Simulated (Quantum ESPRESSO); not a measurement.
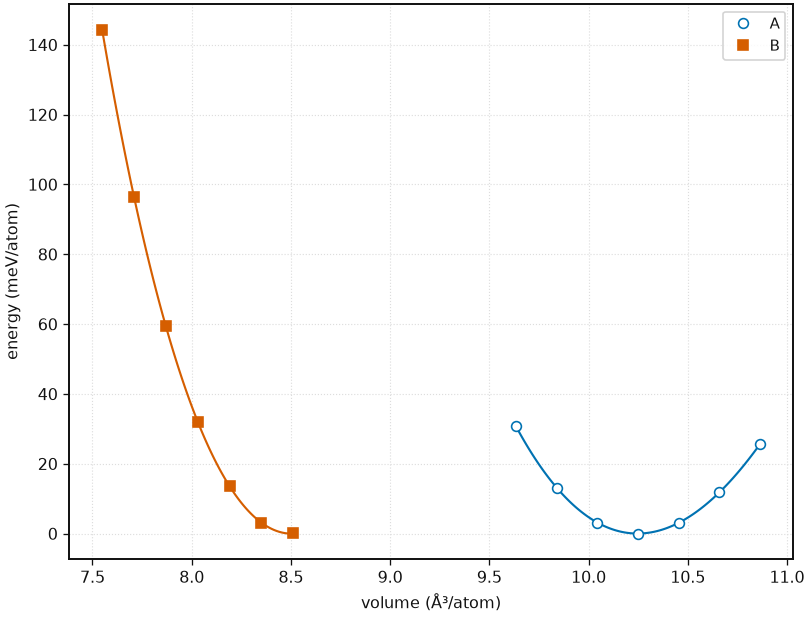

The figure compares two calculations of the energy against volume, each curve from its own zero. The first is for B₂W, space group P6/mmm (No. 191).

The cell holds 3 atoms.

Computed with Quantum ESPRESSO 7.5: plane-wave DFT, no spin polarisation; energies at scaled volumes of the given cell, shape and fractions fixed, counted from the fit's minimum, third-order Birch-Murnaghan fit. Level: r2SCAN.

k mesh 6×6×6; occupations Fermi–Dirac; smearing width 0.05 eV; potentials SG15 PBE 1.2; wave cutoff 1020 eV; density cutoff 4082 eV.

In the second, W is replaced by Zr on all its sites, which gives ZrB₂ in the same structure. The second calculation uses wave cutoff 952.399 eV and k mesh 8×8×6.

Which of A and B is the second calculation, and what did the change do?

A. The equilibrium volume rises from 8.51 to 10.25 Å³/atom (+20 %) and the bulk modulus falls from 353 to 243 GPa (−31 %).

For B₂W, limits of the calculation: the fit and the printed pressures may not fully agree, or the minimum may lie near the end of the range; potentials made for another functional; the atomic fractions, and in a volume scan the shape, are frozen while scaling, which makes layered, chain and framework solids too stiff.

For ZrB₂, limits of the calculation: potentials made for another functional; the atomic fractions, and in a volume scan the shape, are frozen while scaling, which makes layered, chain and framework solids too stiff.

V0 and the bulk modulus come from third-order Birch–Murnaghan fits.

Timing: two timed runs behind this (r2SCAN equation of state; inputs of 3 atoms) took 19 min of wall time each, on 2 MPI ranks of Arm Neoverse V1 or Arm Neoverse V2. Launch command: `OMP_NUM_THREADS=1 mpirun -n 2 pw.x -nk 2 -in pw.in > pw.out`. The hosts were shared, so the times are rough.
